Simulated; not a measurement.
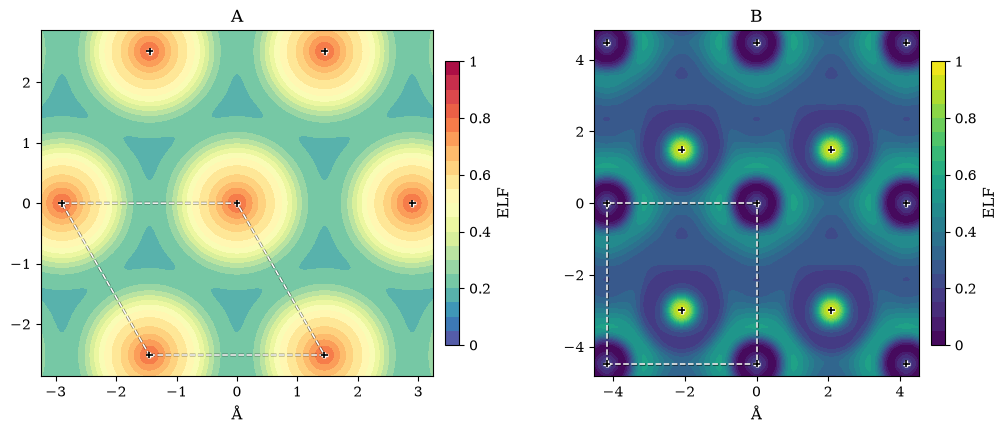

The electron localisation function of 2 systems, each on a plane through atoms (crosses mark nuclei in the plane).

The calculation used DFT PBEsol, scalar-relativistic, plane waves, PAW.

System 1: Au, the (001) plane of the calculation cell. Space group R-3m; changed on purpose from its base cell (all atoms moved at random, sigma 0.05 A a component, cell strained at random, sigma 0.06; relaxed back).

```cif
data_structure
_symmetry_space_group_name_H-M 'P 1'
_symmetry_Int_Tables_number 1
_cell_length_a 2.8976
_cell_length_b 2.9000
_cell_length_c 4.9673
_cell_angle_alpha 107.028
_cell_angle_beta 89.941
_cell_angle_gamma 119.941
_cell_volume 34.05
loop_
_atom_site_label
_atom_site_type_symbol
_atom_site_fract_x
_atom_site_fract_y
_atom_site_fract_z
_atom_site_occupancy
Au1 Au 0.25001 0.50000 0.75000 1
Au2 Au 0.74999 0.50000 0.25000 1
```

System 2: AlCu₃, the (010) plane of the conventional cell. Space group Pmmn; a cell that goes back to a database of computed crystals (as listed there, or changed since), not necessarily the ambient phase; computed without spin polarisation.

### Which map belongs to which system?

Panel A is system 1, Au: the plane holds Au. Au–Au (2.90 Å): the ELF is about 0.20 at the midpoint (no localised pair shows between them). Panel B is system 2, AlCu₃: the plane holds Al and Cu. Al–Cu (2.56 Å): the ELF is about 0.40 at the midpoint.

Wall time of the runs: PBEsol single point (8 atoms), 34 s on 2 threads of Intel Xeon Platinum 8375C (Ice Lake); PBEsol cell relaxation (2 atoms), 5.6 min on one thread of AMD EPYC 7R43 (Zen 3). Launch command of the longer: `dft run input.yaml --threads 1 --pin off --max-ram 2560MiB --backend cpu --events-out ev --progress --plain --runs-dir out`. This isn't a like-for-like benchmark. The hosts were shared, so the times are rough. The program was a development build.
